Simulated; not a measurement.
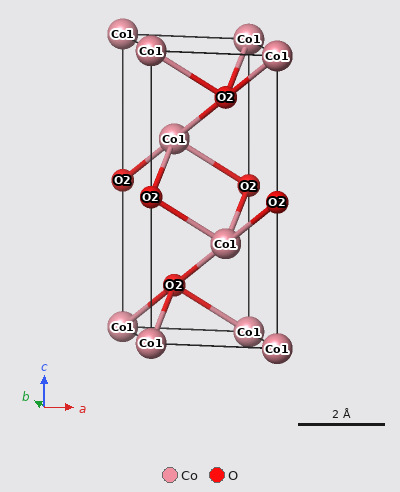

The structure as given in the input (ball-and-stick view of the cell 3 times as large as that of the calculation, set on its symmetry axes, seen slightly off an axis; atoms are numbered from 1 in the order of the input).

**Band-structure calculation of CoO**

The run: band-structure calculation of CoO (2 atoms in the cell). Method and program: DFT PBE, scalar-relativistic, plane waves, PAW, spin-polarised.

The structure derives from a Materials Project entry. Figures and captions count atoms from 1; the log counts them from 0 in places.

## Input
```yaml
crystal:
  lattice:
    - [1.5453428148, 0.8922040901, 2.2984950442]
    - [-1.5453428148, 0.8922040901, 2.2984950442]
    - [0.0, -1.7844081803, 2.2984950442]
  atoms:
    - { symbol: Co, position: [0.0, 0.0, 0.0], spin: 2.7 }
    - { symbol: O, position: [0.5, 0.5, 0.5], spin: 0.34 }
basis:
  ecutwfc: 420
kpoints:
  mp_grid: { grid: [18, 18, 18] }
  band_path:
    path:
      - [[0.0, 0.0, 0.0], [0.5, 0.5, 0.5], [0.73288332, 0.26711668, 0.5]]
      - [[0.5, -0.26711668, 0.26711668], [0.5, 0.0, 0.0], [0.0, 0.0, 0.0], [0.38355834, -0.38355834, 0.0]]
      - [[0.61644166, 0.0, 0.38355834], [0.5, 0.0, 0.5], [0.0, 0.0, 0.0]]
    npoints: 14
hamiltonian:
  xc: pbe
scf:
  occupations: { method: gaussian, width: 0.1 }
  n_extra_bands: 6
output:
  forces: true
  stress: true
  eigenvalues: true
  populations: true
  dos: { projected: true, de: 0.02, nscf_kmesh: { grid: [27, 27, 27] } }
  bader: true
  write_density: true
  write_potential: true
  elf: true
  volumetric_format: npy
magnetization:
  spin_polarized: true
checkpoint:
  read: start.run
  write: ck
  compress: false
  write_wavefunctions: false
  write_every: 100000
```

Hardware: 1 thread of Arm Neoverse V2, 24 GiB of memory available, shared host.

Launch command:
```bash
dft run input.yaml --threads 1 --pin off --max-ram 2560MiB --backend cpu --events-out ev --progress --plain --runs-dir out
```

## What the program printed
```
Warning: checkpoint.read: spin seed differs: saved 6cd54f6c3e1c…, current 043c9ee94ec8…; the loaded state replaces the seed-built initial guess (but the starting_ns of a DFT+U solve that opens without the state's occupation matrices), so the run may converge into the producing seed's basin, or, where the symmetry group that follows from this deck's starting moments and starting_ns does not hold the saved magnetisation, lose that magnetisation at its first build. Where atoms have moved since the state was saved, this difference can also decide whether moments are moved with them. A self-consistent run of this deck without the state starts from its starting moments and, under a DFT+U term, its starting_ns
scf.n_extra_bands = 6 over 12 filled bands (N_el = 23.0): the run solves 18 bands
Engine: dft, aarch64-unknown-linux-gnu
Pseudopotentials: kind: paw
Pseudopotential: Co, paw, valence charge 17, recommended cutoff 420 eV (normal), Co.paw
Pseudopotential: O, paw, valence charge 6, recommended cutoff 420 eV (normal), O.paw
Functional definition: PBE
  parameter kappa = 0.804
  parameter beta = 0.06672455060314922
  exchange = pbe_x(kappa = kappa, mu = beta*pi^2/3)
  correlation = pbe_c(beta = beta)
Crystal: 2 atoms, lattice volume = 19.014 Å³
Basis set: ecut = 420 eV, 367 PW (Γ), exchange–correlation on 40×40×40 points (8 copies of the dense FFT grid, shifted against one another)
Bands: 18, of which v1, the nominal top of the filled ones, is band 12 counted from 1 (11 counted from 0)
Symmetry: 12 space group operations
Space group: R-3m (ITA 166), of the structure as read, at distance tolerance 2.7e-5 Å
Magnetic group: BNS 166.97 (UNI 1327), of the structure as read, at distance tolerance 2.7e-5 Å
k-points: 580 of 5832
Non-local potential: Co, projectors of the file, l = 0: 3, l = 1: 2, l = 2: 3, l = 3: 1
Non-local potential: O, projectors of the file, l = 0: 2, l = 1: 2, l = 2: 1
PAW form: soft (Blöchl's): semilocal exchange-correlation on the pseudo side does not see the compensation charge
PAW one-centre angular grid: Co, 590 points (default); XC on 64 Gauss nodes
PAW one-centre angular grid: O, 110 points (default); XC on 64 Gauss nodes
Initial density: read from a saved state, or passed on in memory by an earlier SCF of this step, an earlier step, the calling program or the single point that the run made first
Stability of the state it starts from, as read at its close in the collinear treatment: not read negative (Ritz values of 1 − χ₀K, real part plus size of imaginary part, from 0.97 to 1.9, by its mixing steps under the symmetry group of the SCF that read it); its run was given moments
Starting moments: Σ|m| = 3.04 μB on 2 of 2 sites; this step starts from the density that it was given
Initial wavefunctions: pseudopotential atomic-orbital guess
Functional: x = pbe(κ = 0.804, μ = 0.2195149727645171), c = pbe(β = 0.06672455060314922)
iter 1 solved again at ethr=6.45e-9 eV; its pass at ethr=3.10e-3 eV (dr2=1.48e-6 eV) is discarded
SCF iter   1: F=—  HF=-5692.117938 eV  |F-HF|=—  |Δ(HF+E_count)|=         —  Δρ=3.15e-7 (↑7.11e-8 ↓3.15e-7)  dr2=1.84e-11  dr2_m=3.45e-12  M=2.882 μB ∫|m|=2.898 μB  β_m=0.30  ethr=6.45e-9  ⟨swp⟩=3.9  Hψ=152273  notcnv=0
eigensolver tolerance schedule: the retry pair's looser diagonalisation over-reported the residual by 80760.71 of it (diagonalisation noise at 0.20 of the residual, at the tolerance the schedule requests for it); recorded, not acted on — ethr = c·dr2/N_el stays at c = 1.0e-1
preconditioner: auto → none  [metal: Δε(μ)=0.001 eV  Ē_g=15.560 eV  σ=0.100 eV  W_gap=0.00  n_scr=8 (ndim 8)  ℏωp=33.0 eV  f_vac=0.000  D(μ)=3.26/eV (n_scr^D=58)]
SCF iter   2: F=-5692.117938 eV  HF=-5692.117938 eV  |F-HF|=7.91e-11  |Δ(HF+E_count)|=   1.39e-8  Δρ=6.97e-7 (↑2.45e-7 ↓6.97e-7)  dr2=8.82e-11  dr2_m=2.23e-11  M=2.882 μB ∫|m|=2.898 μB  ethr=1.00e-12  ⟨swp⟩=8.1  Hψ=107733  notcnv=0
SCF 1 converged in 2 iterations: F = -5692.117938 eV  dr2 = 8.82e-11
  greatest PAW one-centre occupation: 1.004 electrons in one spin orbital (limit 2), on the Co atom at site 0 (counted from 0), in its partial waves of l = 1
NSCF: frozen V_eff on 101 k-points
NSCF: frozen V_eff on 1834 k-points
SCF converged after 2 iterations
Magnetization: 2.8820 μB (12.9410 up, 10.0590 down)
Absolute magnetization: 2.8983 μB (∫|ρ↑−ρ↓|, with the PAW one-centre terms)
Spin contamination: 0.0088 ħ² per cell (⟨S²⟩ above its minimum at these occupations)
Per-site moments (μB) at R_I (Å): [(2.457747347266438, 0.8755192170435757), (0.31032526079546563, 0.8755192170435757)]
Free energy (F): -5692.117938 eV
Harris-Foulkes:  -5692.117938 eV  (|F-HF|=7.91e-11)
Internal energy: -5692.101637 eV  (E = F + TS)
E sigma→0 (E₀):  -5692.109787 eV
Entropy (-TS):   -0.016300 eV (-8.150 meV/atom)
Fermi energy:    14.168313 eV
--- Per-component energies (eV) ---
  E_band       = -299.389622
  E_kinetic    = 618.055441
  E_local      = -3407.866278  (includes V_loc(G=0)·N_el)
  E_nonlocal   = 513.890519
  E_hartree    = 1399.640864
  E_xc         = -228.821773
  E_vxc        = -294.086794  (∫ρ·V_xc dr)
  E_paw        = -1676.804535  (= ΣΔE_a)
  E_vpaw       = -528.667104  (= ΣTr[D̂ρ^β])
  E_aug_tail   = 0.002465  (compensation charges beyond the density's cutoff)
  E_ewald      = -2910.198340
  E_smearing   = -0.016300  (= −TS)
  E_closure    = -0.000000  (closes the sum)
  Σ components = -5692.117938   (vs F -5692.117938, Δ=0.00e0)
--- Forces (eV/Å), atoms counted from 1 ---
  atom   1  Co    -0.00000000     0.00000000    -0.00000000
  atom   2  O      0.00000000     0.00000000     0.00000000
  max |Σ_I F_I| component: 2.26e-29 eV/Å
--- Stress (GPa, compression-positive) ---
        0.008194       0.000000       0.000000
        0.000000       0.008194       0.000000
       -0.000000       0.000000      -0.006739
  P = ⅓ Tr σ = 0.0032 GPa (0.032 kbar)
--- Band table (eV; the first three rows and the last of 1160) ---
  k-point 0 ↑: bands = ["-82.7045", "-46.0073", "-46.0073", "-45.8823", "-6.1780", "10.7912", "10.7912", "10.8134", "10.8134", "11.0137", "11.0137", "11.3416", "11.3626", "15.1906", "30.8507", "31.5342", "31.5342", "34.2208"]
  k-point 1 ↑: bands = ["-82.7044", "-46.0082", "-46.0074", "-45.8828", "-6.1461", "10.2876", "10.3471", "10.6429", "10.9824", "11.0599", "11.3837", "11.4143", "11.6836", "15.4152", "29.8816", "31.4649", "32.2723", "33.8538"]
  k-point 2 ↑: bands = ["-82.7041", "-46.0109", "-46.0076", "-45.8840", "-6.0529", "9.6843", "9.7892", "10.1815", "11.0387", "11.1972", "11.5175", "11.9280", "12.1433", "15.9844", "28.5627", "31.1987", "32.8761", "33.3085"]
  k-point 579 ↓: bands = ["-79.6686", "-43.0429", "-43.0222", "-43.0222", "-4.1343", "6.6796", "9.0304", "9.0304", "14.2233", "14.2233", "14.4805", "17.0390", "17.0390", "19.0042", "25.5399", "26.8721", "26.8721", "34.3166"]
--- Löwdin populations: 2 sites ---
  site symbol       q [e]    m [muB]
     0     Co     15.9155     2.4940
     1      O      6.9636     0.3921
  spilling = 0.005257 (of n_electrons = 23.000000)
--- Bader charges: 2 sites ---
  site symbol  charge [e]  shift [e]    m [muB]
     0     Co      1.2245     0.0032     2.5514
     1      O     -1.2245     0.0032     0.3306
  estimated error of the sums over rays = 2.9e-4 e
```

## File bader_charges.tsv
```
# site	symbol	x_ang	y_ang	z_ang	partial_charge_e	electrons	volume_ang3	relative_density_drop	shared_charge_e	partial_wave_shift_e	spin_moment_mub
# quadrature_error_electrons = 2.9e-4
0	Co	0.0000	0.0000	0.0000	1.22455	25.77545	8.94	-	1.22455	0.00315	2.55138
1	O	0.0000	0.0000	3.4477	-1.22455	9.22455	10.08	-	-1.22455	0.00315	0.33058
```

## File populations.tsv
```
# site	symbol	l	j	q_up	q_dn
# orbitals = lowdin
# n_electrons = 23.000000
# spilling = 0.005257
0	Co	0_3S	-	0.996186	0.996318
0	Co	0_4S	-	0.253096	0.233902
0	Co	1_3P	-	2.999198	2.998640
0	Co	2_3D	-	4.956261	2.481853
1	O	0_2S	-	0.941997	0.899200
1	O	1_2P	-	2.735880	2.386560
```

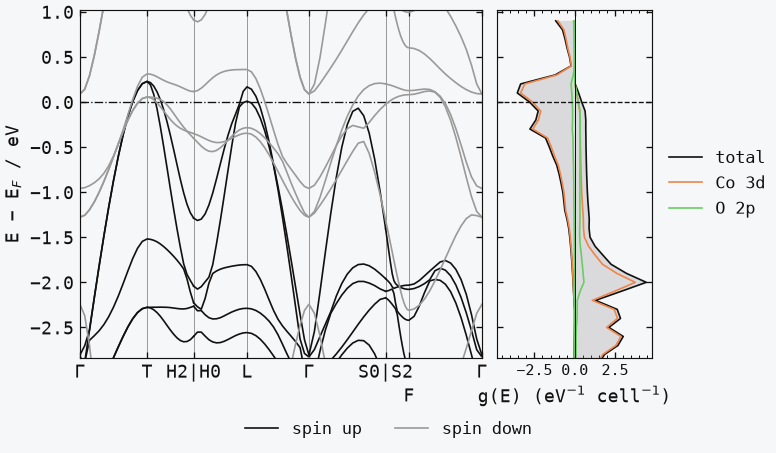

Band structure along Γ–T–H2|H0–L–Γ–S0|S2–F–Γ and density of states (projected on Löwdin-orthogonalised atomic shells), with energies from the Fermi level. Bands cross the Fermi level: a metal at this level of theory.

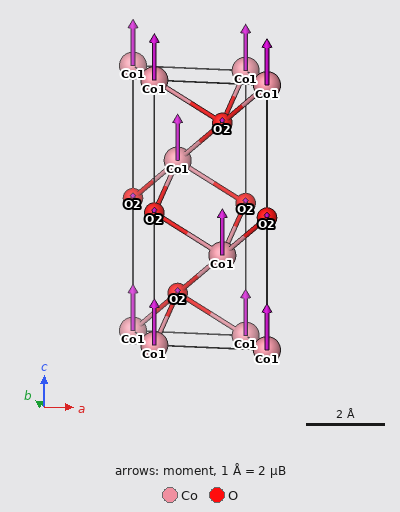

Magnetic moments of the sites as pink arrows (ball-and-stick view of the cell 3 times as large as that of the calculation, set on its symmetry axes, seen slightly off an axis; atoms are numbered from 1 in the order of the input); small moments hardly show. The run is collinear, so the axis drawn is arbitrary. Site moments: Co1 (2.46 μB); O2 (0.31 μB). They are counted near the atoms and needn't add up to the moment of the cell.

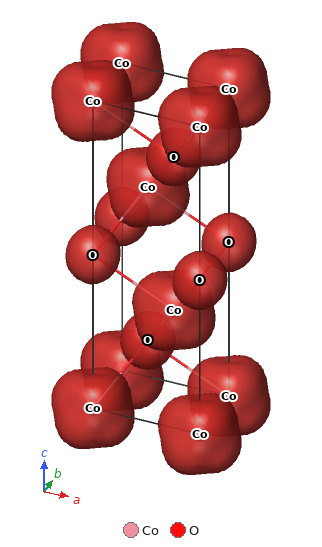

Isosurfaces of the spin density at +0.1 (red) and −0.1 e/Å³ (blue), seen slightly off an axis. Sticks mark near contacts. The outline is the cell set on symmetry axes. The cell of the calculation (2 atoms) carries 2.9 μB net. Only one sign reaches the isovalue. The fields are those of the smooth PAW valence density.

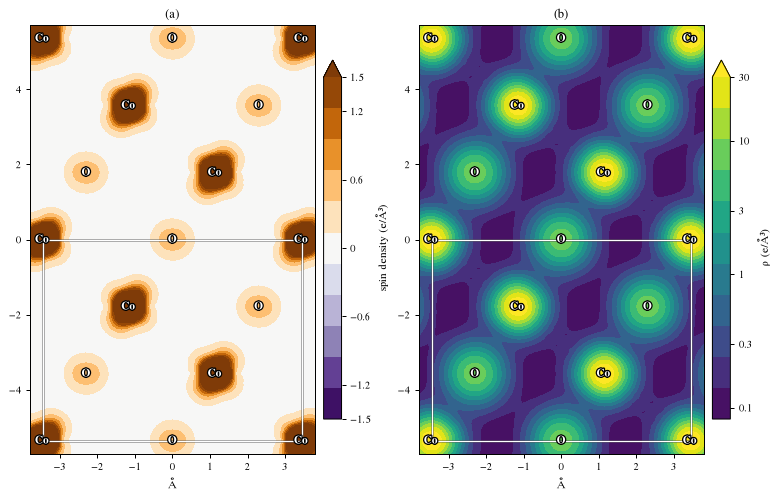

(a) spin density (up minus down); (b) valence electron density on the (110) plane of the conventional cell. The plane passes through Co and O nuclei. Co–O (2.12 Å): ρ at the midpoint is about 0.42 e/Å³. Away from the nuclei the density in this plane falls to 0.08 e/Å³ at its lowest. The cell of the calculation (2 atoms) carries 2.9 μB net.

## Results in brief

```tsv
quantity	value
outcome	converged
space group (tolerance 0.01 Å)	R-3m (166)
electrons treated	23
free energy	−5692.1179 eV
Fermi energy	14.168 eV
gap on the k-point mesh	none (metallic)
net moment of the cell	2.88 μB
integrated absolute moment	2.90 μB
pressure	0.00 GPa
largest force (length of the vector)	under 0.001 eV/Å
wall time	66 s
peak memory	0.74 GiB
```

## Remarks

The program warns: no lower state was ruled out.
